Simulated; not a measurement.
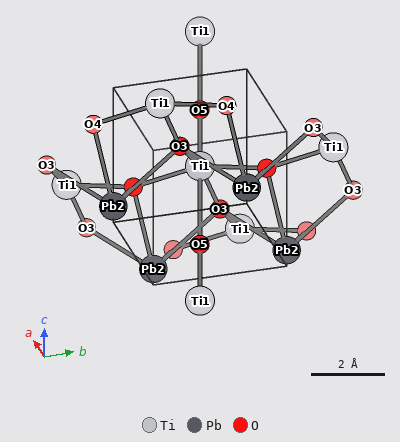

*The structure (ball-and-stick view of the cell of the calculation, seen at an oblique angle; neighbours outside the cell are drawn fainter; atoms are numbered from 1 in the order of the input).*

## Single-point calculation of TiPbO$_{3}$

TiPbO$_{3}$ (5 atoms in the cell), computed with DFT, PBEsol, plane waves, PAW, spin-polarised.

The structure derives from a Materials Project entry. Figures and captions count atoms from 1; the log counts them from 0 in places.

## Input
```yaml
crystal:
  lattice:
    - [3.8589475442, 0.0, 0.0]
    - [0.0, 3.8589475442, 0.0]
    - [0.0, 0.0, 4.2251959364]
  atoms:
    - { symbol: Ti, position: [0.5, 0.5, 0.5812165254], spin: 2.0 }
    - { symbol: Pb, position: [0.0, 0.0, 0.11914064], spin: 3.0 }
    - { symbol: O, position: [0.0, 0.5, 0.4953294681], spin: 2.0 }
    - { symbol: O, position: [0.5, 0.0, 0.4953294681], spin: 3.0 }
    - { symbol: O, position: [0.5, 0.5, 0.9991839086], spin: 2.0 }
basis:
  ecutwfc: 420
  xc_grid: 2
  ecutrho_ratio: 4
kpoints:
  mp_grid: { grid: [8, 8, 6] }
hamiltonian:
  xc: pbesol
scf:
  occupations: { method: gaussian, width: 0.02 }
output:
  forces: true
  eigenvalues: true
  stress: true
magnetization:
  spin_polarized: true
```

Machine: 1 thread of Intel Xeon (Granite Rapids), 128 GiB of memory available, shared host.

Launch command:
```bash
dft run input.yaml --threads 1 --pin off --max-ram 2560MiB --backend cpu --events-out ev --progress --plain --runs-dir out
```

## Output
```
Warning: where an SCF of this run starts from atoms to list the orders of its open shells, Pb (site 1, from 0) starts with 2.00 μB on its 6p shell, in the place of the 3.00 μB that the deck gives it: its open shells can hold no more by Hund's first rule. To start from spheres of the given moment, type scf.initial_density.shell_occupations: []
Warning: where an SCF of this run starts from atoms to list the orders of its open shells, O (site 3, from 0) starts with 2.00 μB on its 2p shell, in the place of the 3.00 μB that the deck gives it: its open shells can hold no more by Hund's first rule. To start from spheres of the given moment, type scf.initial_density.shell_occupations: []
Engine: dft, x86_64-unknown-linux-gnu
Pseudopotentials: kind: paw
Pseudopotential: Ti, paw, valence charge 12, recommended cutoff 420 eV (normal), Ti.paw
Pseudopotential: Pb, paw, valence charge 14, recommended cutoff 420 eV (normal), Pb.paw
Pseudopotential: O, paw, valence charge 6, recommended cutoff 420 eV (normal), O.paw
Functional definition: PBEsol
  exchange = pbesol_x
  correlation = pbesol_c
Crystal: 5 atoms, lattice volume = 62.919 Å³
Basis set: ecut = 420 eV, 1247 PW (Γ), exchange–correlation on 54×54×60 points (8 copies of the dense FFT grid, shifted against one another)
Bands: 34, of which v1, the nominal top of the filled ones, is band 22 counted from 1 (21 counted from 0)
Symmetry: 4 space group operations
Space group: Pmm2 (ITA 25), of the structure as read, at distance tolerance 4.0e-5 Å
Magnetic group: BNS 25.57 (UNI 155), of the structure as read, at distance tolerance 4.0e-5 Å
k-points: 100 of 384 (time reversal used)
Non-local potential: Ti, projectors of the file, l = 0: 3, l = 1: 2, l = 2: 3, l = 3: 1
Non-local potential: Pb, projectors of the file, l = 0: 2, l = 1: 2, l = 2: 2, l = 3: 2
Non-local potential: O, projectors of the file, l = 0: 2, l = 1: 2, l = 2: 1
PAW form: soft (Blöchl's): semilocal exchange-correlation on the pseudo side does not see the compensation charge
PAW frozen core: Ti, regenerated for the run's functional, and the local potential with it (the file was generated under x = pbe(κ = 0.804, μ = 0.2195149727645171), c = pbe(β = 0.06672455060314922))
PAW frozen core: Pb, regenerated for the run's functional, and the local potential with it (the file was generated under x = pbe(κ = 0.804, μ = 0.2195149727645171), c = pbe(β = 0.06672455060314922))
PAW frozen core: O, regenerated for the run's functional, and the local potential with it (the file was generated under x = pbe(κ = 0.804, μ = 0.2195149727645171), c = pbe(β = 0.06672455060314922))
PAW one-centre angular grid: Ti, 590 points (default); XC on 64 Gauss nodes
PAW one-centre angular grid: Pb, 590 points (default); XC on 64 Gauss nodes
PAW one-centre angular grid: O, 110 points (default); XC on 64 Gauss nodes
Initial density: superposition of atomic densities (chi_scale 0.1, normalization cell, long waves kept (reshape's long-wave potential 0.00 eV rms))
Starting moments: Σ|m| = 12 μB on 5 of 5 sites
Initial wavefunctions: pseudopotential atomic-orbital guess
Functional: x = pbesol(κ = 0.804, μ = 0.12345679012345678), c = pbesol(β = 0.046)
SCF iter   1: F=—  HF=-15913.174667 eV  |F-HF|=—  |Δ(HF+E_count)|=         —  Δρ=1.58e-1 (↑1.58e-1 ↓1.51e-1)  dr2=2.64e0  dr2_m=1.32e1  M=0.008 μB ∫|m|=0.370 μB  β_m=0.30  ethr=3.10e-3  ⟨swp⟩=7.6  Hψ=33208  notcnv=0
Mixer restart at iter 1: flushing history
preconditioner: auto → Resta (q_TF=auto, 2.570 Å⁻¹)  ε∞=4.0  [insulator: Δε(μ)=0.269 eV  Ē_g=16.256 eV  σ=0.020 eV  W_gap=0.68  n_scr=18 (ndim 8)  ℏωp=28.1 eV  f_vac=0.000  D(μ)=0.46/eV (n_scr^D=0)  ε∞_Penn≈4.0]
spin=Collinear: Resta preconditioning applied to the charge; magnetization (m = ρ↑ − ρ↓) channel mixes plain (no charge-response kernel on spin).
SCF iter   2: F=—  HF=-15913.371157 eV  |F-HF|=—  |Δ(HF+E_count)|=   1.96e-1  Δρ=1.11e-1 (↑1.05e-1 ↓1.11e-1)  dr2=9.55e-1  dr2_m=6.57e0  M=0.000 μB ∫|m|=0.280 μB  β_m=0.63  ethr=3.10e-3  ⟨swp⟩=2.2  Hψ=10503  notcnv=0  defer=774
SCF iter   3: F=—  HF=-15915.586168 eV  |F-HF|=—  |Δ(HF+E_count)|=    2.22e0  Δρ=1.17e-2 (↑1.17e-2 ↓1.00e-2)  dr2=1.27e-1  dr2_m=3.84e-2  M=0.000 μB ∫|m|=0.048 μB  β_m=0.67  ethr=2.17e-3  ⟨swp⟩=3.1  Hψ=12298  notcnv=0  defer=788
SCF iter   4: F=—  HF=-15915.595203 eV  |F-HF|=—  |Δ(HF+E_count)|=   9.03e-3  Δρ=3.98e-3 (↑3.98e-3 ↓3.09e-3)  dr2=3.03e-2  dr2_m=4.66e-4  M=0.000 μB ∫|m|=0.014 μB  β_m=0.84  ethr=2.89e-4  ⟨swp⟩=2.6  Hψ=10845  notcnv=0  defer=788
SCF iter   5: F=—  HF=-15915.590652 eV  |F-HF|=—  |Δ(HF+E_count)|=   4.55e-3  Δρ=8.44e-4 (↑8.44e-4 ↓7.76e-4)  dr2=1.33e-3  dr2_m=4.38e-6  M=0.000 μB ∫|m|=0.001 μB  β_m=0.83  ethr=6.89e-5  ⟨swp⟩=3.5  Hψ=12815  notcnv=0  defer=788
SCF iter   6: F=—  HF=-15915.591990 eV  |F-HF|=—  |Δ(HF+E_count)|=   1.34e-3  Δρ=3.44e-4 (↑3.44e-4 ↓3.15e-4)  dr2=2.75e-4  dr2_m=2.37e-7  M=0.000 μB ∫|m|=0.000 μB  β_m=0.91  ethr=3.01e-6  ⟨swp⟩=2.0  Hψ=11855  notcnv=0  defer=788
SCF iter   7: F=—  HF=-15915.592179 eV  |F-HF|=—  |Δ(HF+E_count)|=   1.89e-4  Δρ=6.50e-5 (↑6.18e-5 ↓6.50e-5)  dr2=7.31e-6  dr2_m=7.23e-8  M=0.000 μB ∫|m|=0.000 μB  β_m=0.92  ethr=6.26e-7  ⟨swp⟩=2.1  Hψ=11935  notcnv=0  defer=788
SCF iter   8: F=—  HF=-15915.592031 eV  |F-HF|=—  |Δ(HF+E_count)|=   1.48e-4  Δρ=3.66e-5 (↑3.47e-5 ↓3.66e-5)  dr2=2.98e-6  dr2_m=7.05e-9  M=0.000 μB ∫|m|=0.000 μB  β_m=0.93  ethr=1.66e-8  ⟨swp⟩=2.0  Hψ=10758  notcnv=0  defer=788
SCF iter   9: F=—  HF=-15915.592032 eV  |F-HF|=—  |Δ(HF+E_count)|=   1.23e-6  Δρ=1.22e-5 (↑1.16e-5 ↓1.22e-5)  dr2=3.97e-7  dr2_m=2.90e-10  M=0.000 μB ∫|m|=0.000 μB  β_m=0.96  ethr=6.77e-9  ⟨swp⟩=2.0  Hψ=9382  notcnv=0  defer=788
SCF iter  10: F=—  HF=-15915.592032 eV  |F-HF|=—  |Δ(HF+E_count)|=   5.68e-8  Δρ=2.34e-6 (↑2.34e-6 ↓2.06e-6)  dr2=1.12e-8  dr2_m=3.43e-11  M=0.000 μB ∫|m|=0.000 μB  β_m=0.88  ethr=9.03e-10  ⟨swp⟩=2.1  Hψ=10862  notcnv=0  defer=788
SCF iter  11: F=-15915.592032 eV  HF=-15915.592032 eV  |F-HF|=7.88e-9  |Δ(HF+E_count)|=   2.40e-9  Δρ=1.69e-6 (↑1.59e-6 ↓1.69e-6)  dr2=8.80e-9  dr2_m=7.08e-12  M=0.000 μB ∫|m|=0.000 μB  ethr=2.55e-11  ⟨swp⟩=8.8  Hψ=28990  notcnv=0
SCF 1 converged in 11 iterations: F = -15915.592032 eV  dr2 = 8.80e-9
  greatest PAW one-centre occupation: 0.999 electrons in one spin orbital (limit 2), on the Ti atom at site 0 (counted from 0), in its partial waves of l = 0
```

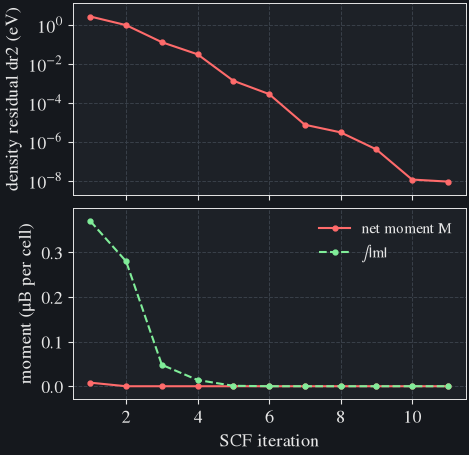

*Convergence of the self-consistent field: density residual dr2 and magnetic moment against the SCF iteration.*

The residual falls at every step. The net moment stays at 0.0 μB per cell, and ∫|m| falls to zero.

```
WARN: the starting moments were not kept: the SCF closed with an absolute magnetisation of 2.6e-6 μB, where they sum to 12 μB in size (5 sites). That is at most 0.1 of that sum. Measured as dr2_m measures the in/out step, that magnetisation stands 1.6e-12 eV from none, at or under the dr2_threshold of 1.0e-7 eV: it is no larger than a step whose dr2_m would equal this threshold. The system may hold no moment; this SCF shows only that its start led to no more than that. To try another start: raise the starting moments (crystal.atoms[].spin, magnetization.per_species, magnetization.initial_magnetization, or on a non-collinear deck that types none of these the spinor_matrix: blocks that start its atoms; where the total moment is fixed, keep their sum and leave initial_magnetization as it is; typed ones take the place of any that the run laid by itself, positive ones on a crystal's lanthanoids without a Hubbard term where scf.initial_density.shell_occupations: [] is typed) or, if the notice of its spin-set hold's release reads "site moments contracting" or "site moments show no strong build", lengthen the hold (scf.mixing.spin_hold: { on: { confirm: 4 } }). Each may lead to a state that holds a moment. A second SCF, from the converged charge density, with the starting moments and any scf.initial_density.shell_occupations laid on it anew, would have followed, and was not run: the deck does not ask for one (magnetization.retry_lost_moments is false, the default). To let it run, set magnetization.retry_lost_moments: true and run the deck again, where that key's refused combinations let it; where memory then withholds it, that run's warning says so.
SCF converged after 11 iterations
Magnetization: 0.0000 μB (22.0000 up, 22.0000 down)
Absolute magnetization: 0.0000 μB (∫|ρ↑−ρ↓|, with the PAW one-centre terms)
Spin contamination: 0.0000 ħ² per cell (⟨S²⟩ above its minimum at these occupations)
Per-site moments (μB) at R_I (Å): [(2.9801429721501087e-7, 0.7284725617308071), (1.7660327625325672e-8, 1.0311913170169278), (-4.5078051426290746e-7, 0.8098624099942227), (-4.539243462327721e-7, 0.8098624099942227), (-3.8656823330742393e-7, 0.7284725617308071)]
Free energy (F): -15915.592032 eV
Harris-Foulkes:  -15915.592032 eV  (|F-HF|=7.88e-9)
Internal energy: -15915.592032 eV  (E = F + TS)
E sigma→0 (E₀):  -15915.592032 eV
Fermi energy:    11.244036 eV
--- Per-component energies (eV) ---
  E_band       = -176.764486
  E_kinetic    = 1084.658930
  E_local      = -2692.924600  (includes V_loc(G=0)·N_el)
  E_nonlocal   = 501.751270
  E_hartree    = 1035.665659
  E_xc         = -537.062038
  E_vxc        = -538.157568  (∫ρ·V_xc dr)
  E_paw        = -11729.395664  (= ΣΔE_a)
  E_vpaw       = -603.429475  (= ΣTr[D̂ρ^β])
  E_aug_tail   = 0.007496  (compensation charges beyond the density's cutoff)
  E_ewald      = -3578.600451
  E_core_change = 0.307365  (= ΣΔE_core)
  E_smearing   = -0.000000  (= −TS)
  E_closure    = 0.000000  (closes the sum)
  Σ components = -15915.592032   (vs F -15915.592032, Δ=0.00e0)
--- Forces (eV/Å), atoms counted from 1 ---
  atom   1  Ti     0.00000000     0.00000000     0.00015967
  atom   2  Pb     0.00000000     0.00000000    -0.00006803
  atom   3  O      0.00000000     0.00000000    -0.00008603
  atom   4  O      0.00000000     0.00000000    -0.00008579
  atom   5  O      0.00000000     0.00000000     0.00004411
  max |Σ_I F_I| component: 3.61e-5 eV/Å
--- Stress (GPa, compression-positive) ---
        0.741572       0.000000       0.000000
        0.000000       0.741602       0.000000
        0.000000       0.000000       0.443613
  P = ⅓ Tr σ = 0.6423 GPa (6.423 kbar)
--- Band table (eV; the first three rows and the last of 200) ---
  k-point 0 ↑: bands = ["-46.1197", "-22.6245", "-22.4868", "-22.4868", "-7.8192", "-6.7478", "-6.4791", "-5.0985", "-5.0985", "-5.0538", "-4.9794", "-4.8725", "4.1007", "6.2981", "6.2981", "6.7621", "7.8791", "7.8791", "8.3146", "8.3818", "8.9321", "8.9321", "12.0880", "13.3590", "13.3590", "14.7245", "14.9677", "16.4258", "18.0989", "18.0989", "19.8125", "20.6570", "21.8282", "24.7239"]
  k-point 1 ↑: bands = ["-46.1196", "-22.6314", "-22.4866", "-22.4866", "-7.7423", "-6.7287", "-6.4652", "-5.1038", "-5.1038", "-5.0534", "-4.9777", "-4.8968", "3.6972", "6.2919", "6.2919", "7.0493", "7.8426", "7.8426", "8.2822", "8.3134", "8.9697", "8.9697", "12.0869", "13.5245", "13.5245", "14.7289", "15.3605", "15.5792", "17.8577", "17.8577", "20.1032", "21.3075", "22.4512", "24.7946"]
  k-point 2 ↑: bands = ["-46.1194", "-22.6452", "-22.4861", "-22.4861", "-7.5786", "-6.6889", "-6.4436", "-5.1144", "-5.1144", "-5.0525", "-4.9748", "-4.9471", "3.1214", "6.2685", "6.2685", "6.7361", "7.8060", "7.8060", "8.2212", "9.0269", "9.0269", "9.1100", "12.0846", "13.8678", "13.8678", "13.9119", "14.7370", "16.2913", "17.3995", "17.3995", "20.7768", "22.2043", "23.9771", "24.8450"]
  k-point 99 ↓: bands = ["-46.1160", "-22.6432", "-22.5592", "-22.5592", "-6.6742", "-6.6742", "-6.4736", "-5.0333", "-5.0095", "-4.7553", "-4.6697", "-4.6697", "3.2426", "5.0497", "5.0497", "5.2924", "6.0204", "6.1470", "6.4191", "9.4777", "9.4777", "9.7920", "13.6905", "13.6905", "14.1350", "16.6473", "16.9260", "16.9260", "17.1702", "17.5821", "20.9833", "20.9833", "22.4431", "24.8536"]
```

## Key numbers

| quantity | value |
| --- | --- |
| outcome | converged |
| space group (tolerance 0.01 Å) | P4mm (99) |
| electrons treated | 44 |
| free energy | −15915.5920 eV |
| Fermi energy | 11.244 eV |
| gap on the k-point mesh | 1.68 eV |
| net moment of the cell | 0.00 μB |
| integrated absolute moment | 0.00 μB |
| pressure | 0.64 GPa |
| largest force (length of the vector) | under 0.001 eV/Å |
| wall time | 27 s |
| peak memory | 0.68 GiB |

Settings chosen away from the usual ones: magnetization set to {"spin_polarized": true}; basis.xc_grid set to 2; basis.ecutrho_ratio set to 4. Warnings of the run: some starting moments were not kept. Spin–orbit coupling is left out, which matters for Pb.
